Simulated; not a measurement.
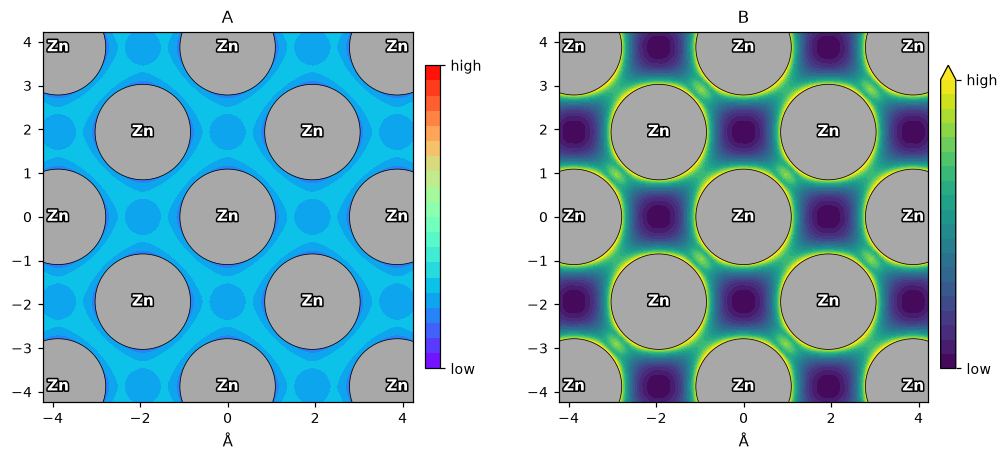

Zn: 2 fields on the (010) plane of the conventional cell, with unlabelled colour scales. Grey discs cover the atomic cores.

Space group Fm-3m; a cell that goes back to a database of computed crystals (as listed there, or changed since), not necessarily the ambient phase; computed pressure about 3 GPa in this cell.

Level of theory: Kohn-Sham DFT of a periodic cell, PBE0, built-in PAW.

Which field does each panel show? The fields are: electron localisation function and valence pseudo-density.

Answer. Panel A: electron localisation function. Panel B: valence pseudo-density. From the grid: Zn–Zn (2.74 Å): ρ at the midpoint is about 0.23 e/Å³; the ELF is about 0.30 at the midpoint; no localised pair shows between them.

Run time: the PBE0 single point behind this took 21 s on one NVIDIA H100 GPU, with 2 threads of AMD EPYC 7R13 (Zen 3). The host was shared with other jobs. The program was a development build.
